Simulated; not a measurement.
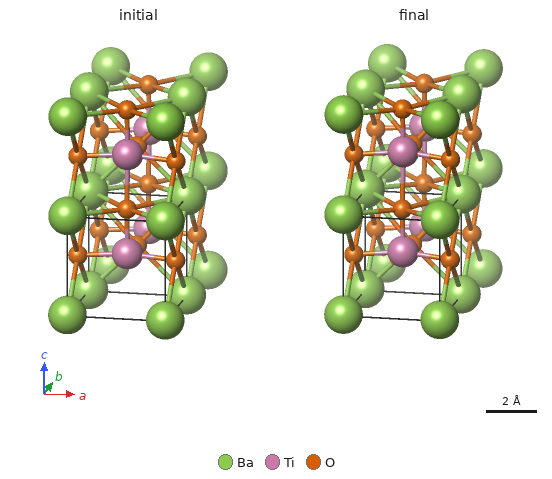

The structure of crystalline BaTiO₃ (set up in Amm2) before (left) and after (right) a relaxation, at one scale.

Style: ball-and-stick. Shown: the cell of the calculation, repeated 1 × 2 × 2 with one cell outlined, slightly off an axis.

Case: volume × 1.06, shape and atoms relaxed.

Method: DFT r2SCAN, scalar-relativistic, plane waves, PAW. Set-up: plane-wave cutoff 500 eV; k-point mesh 8 × 8 × 8; occupations gaussian; smearing width 0.02 eV; no spin polarisation; cell relaxed at fixed volume; force threshold 0.01 eV/Å; at most 30 steps.

> Summarise the run.

The run was cut off at its time limit before it had confirmed the relaxation, so the last structure need not be the relaxed one. The energy falls by 8.2 meV per atom in 3 geometry steps. The largest force component goes from 0.6 to 0.18 eV/Å. The pressure goes from −8.88 to −4.71 GPa. The atom that moves furthest relative to the cell is the Ti atom (0.053 Å along [0 1 1]). Largest moves by element: Ti 0.053 Å, O 0.050 Å, Ba 0.017 Å. The drawn cell changes at constant volume: a 4.041 → 3.978 Å (−1.6 %), b = c 4.133 → 4.166 Å (+0.8 %), α 89.7° → 89.3°. Some distances before and after: O–Ti 2.252 → 2.360 Å, O–Ti 1.889 → 1.818 Å, Ba–O 3.036 → 3.088 Å, O–Ti 2.030 → 2.005 Å. Among the angles between lasting bonds that change: O–Ti–O 168.9° → 165.5°, Ti–O–Ti 168.9° → 165.5°, Ba–O–Ba 175.1° → 172.6°. The space group stays Amm2 (No. 38). Cost: 2.6 min on 1 thread of Intel(R) Xeon(R) Platinum 8259CL CPU @ 2.50GHz (Skylake/Cascade Lake), with other jobs on the host, peak memory 0.61 GiB.
